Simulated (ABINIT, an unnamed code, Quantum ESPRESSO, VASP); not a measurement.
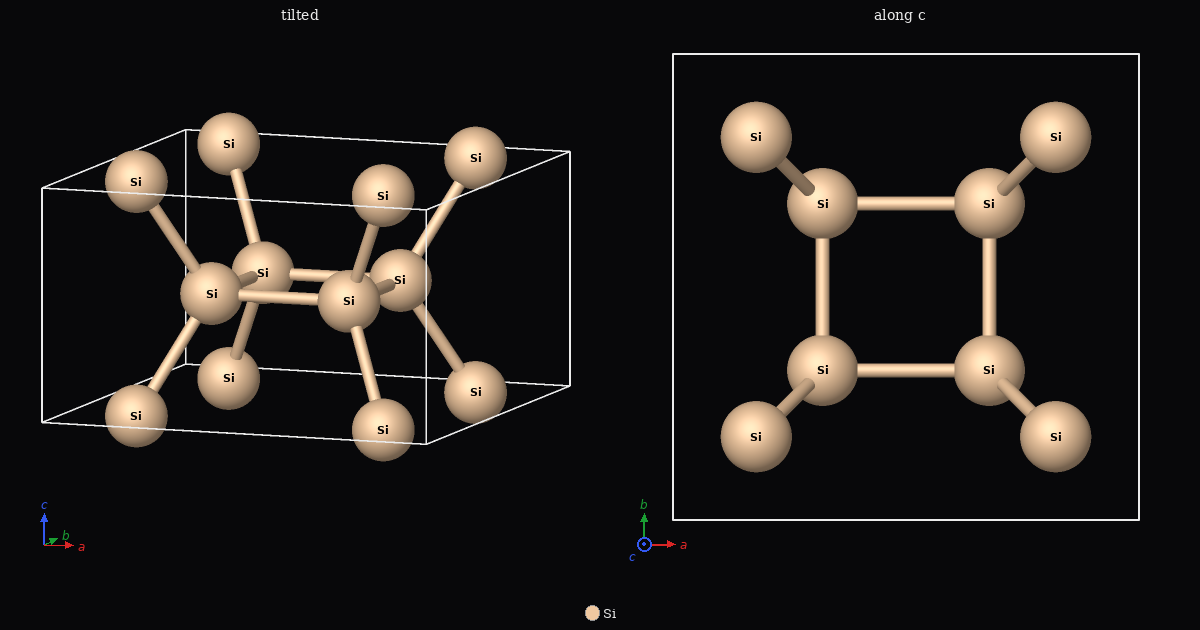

Si, space group I4/mmm (No. 139), a = 6.651 Å, b = 6.651 Å, c = 3.845 Å, α = 90.00°, β = 90.00°, γ = 90.00°. Ball-and-stick representation of a periodic structure, projected slightly off an axis and along the c axis. One conventional unit cell is framed, with atoms on its boundary repeated. The cell is a structure listed in the Materials Project. This isn't the form of Si at room conditions, which is diamond.

One fixed geometry in four programs or potential sets. Alike in all runs: functional PBE; k mesh 8 × 8 × 8 on the run's cell of 4 atoms; occupations fermi-dirac, width 0.05 eV; no spin polarisation; no spin-orbit coupling.

| program | gap (eV) | pressure (GPa) |
| --- | --- | --- |
| Quantum ESPRESSO (SSSP 1.3 efficiency) | 0.26 | 1.3 |
| ABINIT (JTH PAW PBE v2.0) | ? | ? |
| VASP (PBE potentials, release 64 Si) | 0.26 | 1.3 |
| unnamed-code LAPW (all-electron) | 0.26 | 1.3 |

Estimate the row of ABINIT (JTH PAW PBE v2.0).

Answer. A gap of 0.27 eV and a pressure of 1.3 GPa. The other rows span 0.26 to 0.26 eV and 1.3 to 1.3 GPa.

Is this cell larger or smaller than the equilibrium cell of this functional?

Answer. Smaller: all pressures given are positive (1.3 to 1.3 GPa), so its volume would grow, if only a little in a stiff crystal.

Gaps are the least found among the computed k-points, which can miss the band edges. Plane-wave pressures hold the error of each finite cutoff.

Cost of the runs:

|  | Quantum ESPRESSO | ABINIT | VASP | unnamed code |
| --- | --- | --- | --- | --- |
| wall time | – | – | – | 15 s |
| run on | 1 thread | 1 thread | 1 core | 2 threads |
| processor | Arm Neoverse V1 | Arm Neoverse N1 | Intel Xeon 6975P-C (Granite Rapids) | Arm Neoverse V1 |
| launch command | several commands | `abinit run.abi > log 2>&1` | `mpirun -np 1 vasp_std > vasp.out` | `dft run input.yaml --threads 2 --pin off --max-ram 6144MiB --backend cpu --events-out ev --progress --plain --runs-dir out` |

Each time is that of a single run on a shared host, so it is rough. A run may also have computed things that aren't shown. The unnamed code was a development build. The version of Quantum ESPRESSO was 7.5.
